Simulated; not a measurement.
**A series of single points on TiAl**

System: TiAl (2 atoms in the cell).
Method: DFT r2SCAN, scalar-relativistic, plane waves, PAW, no spin polarisation.

The 6 runs differ only in the geometry, by a shift of atoms along one path in a fixed cell. The shift s is measured from run 4: Al2 moves along the Cartesian direction (0.00, 0.00, 1.00), and Ti1 with it in fixed proportion. The structure derives from a Materials Project entry.

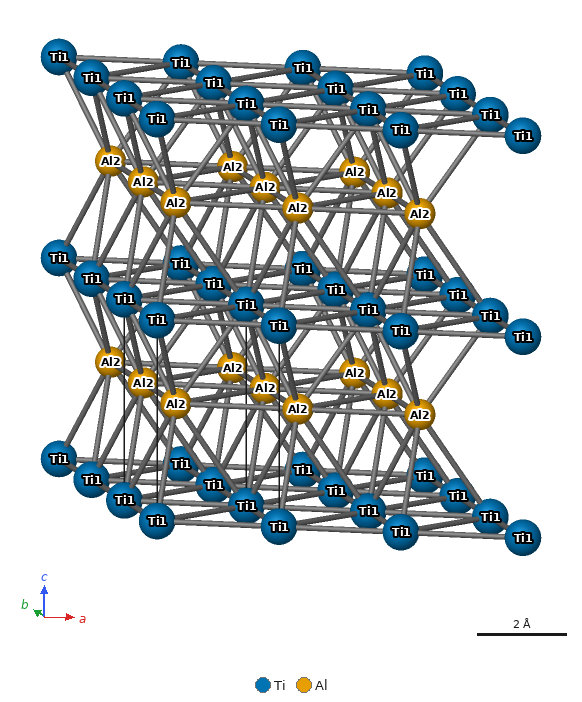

Figure 1. The structure of run 4 (ball-and-stick view of the cell of the calculation, repeated 3 × 3 × 2, seen slightly off an axis; atoms are numbered from 1 in the order of the input). An atom can appear more than once, as a periodic image.

## Input of run 4
```yaml
crystal:
  lattice:
    - [2.8685970537, 0.0, 0.0]
    - [-1.4342985268, 2.4842779217, 0.0]
    - [0.0, 0.0, 4.6338675686]
  atoms:
    - { symbol: Ti, position: [0.0, 0.0, -0.0091232199] }
    - { symbol: Al, position: [0.3333333333, 0.6666666667, 0.5161851842] }
basis:
  ecutwfc: 500
kpoints:
  mp_grid: { grid: [24, 24, 14] }
hamiltonian:
  xc: r2scan
scf:
  occupations: { method: gaussian, width: 0.15 }
output:
  forces: true
  stress: true
  eigenvalues: true
```

Command:
```bash
dft run input.yaml --threads 2 --pin off --max-ram 5120MiB --backend cpu --events-out ev --progress --plain --runs-dir out
```

Lattice vectors (Å) and fractional positions of run 4:
```
   2.868597    0.000000    0.000000
  -1.434299    2.484278    0.000000
   0.000000    0.000000    4.633868
Ti  0.000000  0.000000 -0.009123
Al  0.333333  0.666667  0.516185
```

Run 2 differs from it as follows:
```diff
-    - { symbol: Ti, position: [0.0, 0.0, -0.0091232199] }
-    - { symbol: Al, position: [0.3333333333, 0.6666666667, 0.5161851842] }
+    - { symbol: Ti, position: [0.0, 0.0, 0.0121642933] }
+    - { symbol: Al, position: [0.3333333333, 0.6666666667, 0.4784197544] }
```

## Results, with one run withheld

| run | shift s of Al2 (Å) | free energy per atom, from the lowest run given (meV) | pressure (GPa) | force along the path (eV/Å) |
| --- | --- | --- | --- | --- |
| 1 | −0.2750 | 193.89 | 4.99 | 4.080 |
| 2 | −0.1750 | ? | ? | ? |
| 3 | −0.0500 | 0.00 | 0.09 | −0.475 |
| 4 | 0.0000 | 23.85 | 0.71 | −1.438 |
| 5 | 0.0750 | 106.00 | 2.80 | −2.966 |
| 6 | 0.1000 | 146.47 | 3.81 | −3.512 |

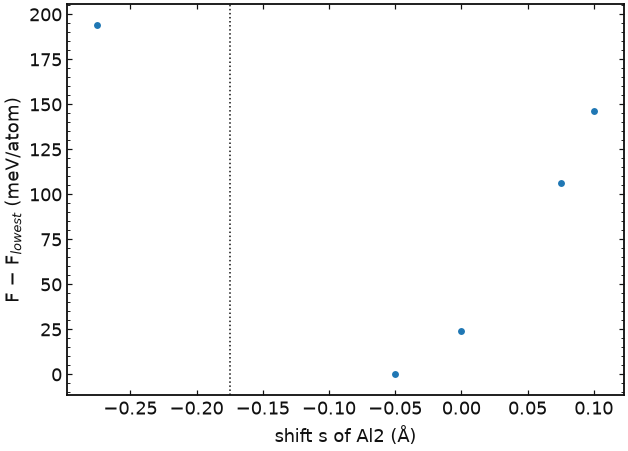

Figure 2. Free energy per atom of the runs given; the dotted line marks run 2.

What should run 2 give?

A cubic polynomial in the coordinate, fitted to the 5 runs given, misses them by at most 0.17 meV per atom. With x = s + 0.0300, it reads F = 6.5463 + 422.94 x + 4960.2 x² + 460.67 x³ (meV per atom). At run 2 it gives 48.10 meV per atom, and the run itself gives 44.90. The slope of the fit gives a force −dF/ds of 1.973 eV/Å along the path (summed over the atoms that move), and the printed forces give 1.933 eV/Å. The fit has its minimum at s = −0.0729 Å. The fit misses that run by 3.20 meV per atom.

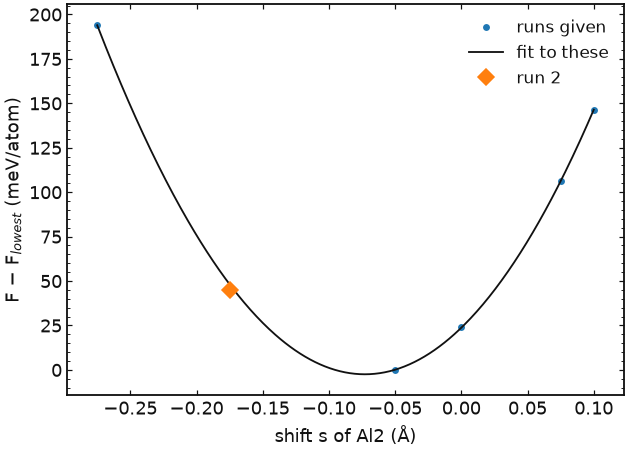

Figure 3. The fit and the withheld run.

## Output, shortened to warnings, some set-up lines, iterations and results (run 2)
```
Basis set: ecut = 500 eV, 833 PW (Γ), exchange–correlation on 96×96×144 points (64 copies of the dense FFT grid, shifted against one another)
Symmetry: 6 space group operations
k-points: 776 of 8064 (time reversal used)
Initial density: superposition of atomic densities (neutral atoms: chi_scale 0, normalization atom), corrected by the library's trained network
[...]
SCF iter   1: F=—  HF=-3045.234663 eV  |F-HF|=—  |Δ(HF+E_count)|=         —  Δρ=1.75e-2  dr2=1.44e-1  dr2_τ=1.47e-2  ethr=1.77e-3  ⟨swp⟩=5.0  Hψ=47095  notcnv=0
SCF iter   2: F=—  HF=-3045.244114 eV  |F-HF|=—  |Δ(HF+E_count)|=   9.45e-3  Δρ=3.69e-3  dr2=3.18e-3  dr2_τ=1.75e-3  ethr=9.63e-4  ⟨swp⟩=3.0  Hψ=23296  notcnv=0  defer=128
SCF iter   3: F=—  HF=-3045.244930 eV  |F-HF|=—  |Δ(HF+E_count)|=   8.16e-4  Δρ=1.91e-3  dr2=6.92e-4  dr2_τ=1.02e-4  ethr=2.12e-5  ⟨swp⟩=2.1  Hψ=13271  notcnv=0  defer=128
SCF iter   4: F=—  HF=-3045.245505 eV  |F-HF|=—  |Δ(HF+E_count)|=   5.76e-4  Δρ=5.05e-4  dr2=2.60e-4  dr2_τ=4.47e-6  ethr=4.61e-6  ⟨swp⟩=2.6  Hψ=14428  notcnv=0  defer=128
SCF iter   5: F=—  HF=-3045.245447 eV  |F-HF|=—  |Δ(HF+E_count)|=   5.82e-5  Δρ=1.68e-4  dr2=6.46e-6  dr2_τ=7.70e-7  ethr=1.73e-6  ⟨swp⟩=2.0  Hψ=11707  notcnv=0  defer=128
SCF iter   6: F=—  HF=-3045.245452 eV  |F-HF|=—  |Δ(HF+E_count)|=   4.23e-6  Δρ=4.02e-5  dr2=8.98e-7  dr2_τ=5.46e-8  ethr=4.31e-8  ⟨swp⟩=3.0  Hψ=15247  notcnv=0  defer=128
SCF iter   7: F=-3045.245451 eV  HF=-3045.245451 eV  |F-HF|=1.82e-8  |Δ(HF+E_count)|=   1.06e-7  Δρ=1.03e-5  dr2=3.98e-8  dr2_τ=2.99e-9  ethr=6.67e-10  ⟨swp⟩=3.6  Hψ=32228  …
SCF 1 converged in 7 iterations: F = -3045.245451 eV  dr2 = 3.98e-8
SCF converged after 7 iterations
Free energy (F): -3045.245451 eV
Harris-Foulkes:  -3045.245451 eV  (|F-HF|=1.82e-8)
Internal energy: -3045.217873 eV  (E = F + TS)
E sigma→0 (E₀):  -3045.231662 eV
Entropy (-TS):   -0.027578 eV (-13.789 meV/atom)
Fermi energy:    10.518381 eV
--- Per-component energies (eV) ---
  E_band       = -182.460671
  E_kinetic    = 296.306577
  E_local      = -1148.135403  (includes V_loc(G=0)·N_el)
  E_nonlocal   = 17.264797
  E_hartree    = 494.943978
  E_xc         = -129.980234
  E_vxc        = -164.392506  (∫ρ·V_xc dr)
  E_paw        = -1530.072019  (= ΣΔE_a)
  E_vpaw       = -183.740414  (= ΣTr[D̂ρ^β])
  E_aug_tail   = 0.000090  (compensation charges beyond the density's cutoff)
  E_vtau       = 10.343941  (kinetic-family band-sum trace: ∫τ·v_τ [+ j·A + Jᵃ·Aᵃ] dr)
  E_ewald      = -1045.232093
  E_core_change = -0.313565  (= ΣΔE_core)
  E_smearing   = -0.027578  (= −TS)
  E_closure    = -0.000000  (closes the sum)
  Σ components = -3045.245451   (vs F -3045.245451, Δ=0.00e0)
--- Forces (eV/Å), atoms counted from 1 ---
  atom   1  Ti    -0.00000000     0.00000000    -1.23590026
  atom   2  Al     0.00000000     0.00000000     1.23598576
  max |Σ_I F_I| component: 8.55e-5 eV/Å
--- Stress (GPa, compression-positive) ---
        0.872234      -0.000000      -0.000000
        0.000000       0.872234      -0.000000
       -0.000000      -0.000000       1.998133
  P = ⅓ Tr σ = 1.2475 GPa (12.475 kbar)
```

Time and hardware: 6 timed runs behind this (r2SCAN single point; inputs of 2 atoms) took 25 to 31 s of wall time each (median 27 s), on 2 threads of Intel Xeon Platinum 8259CL (Skylake/Cascade Lake). The hosts were shared, so the times are rough. The program was a development build.
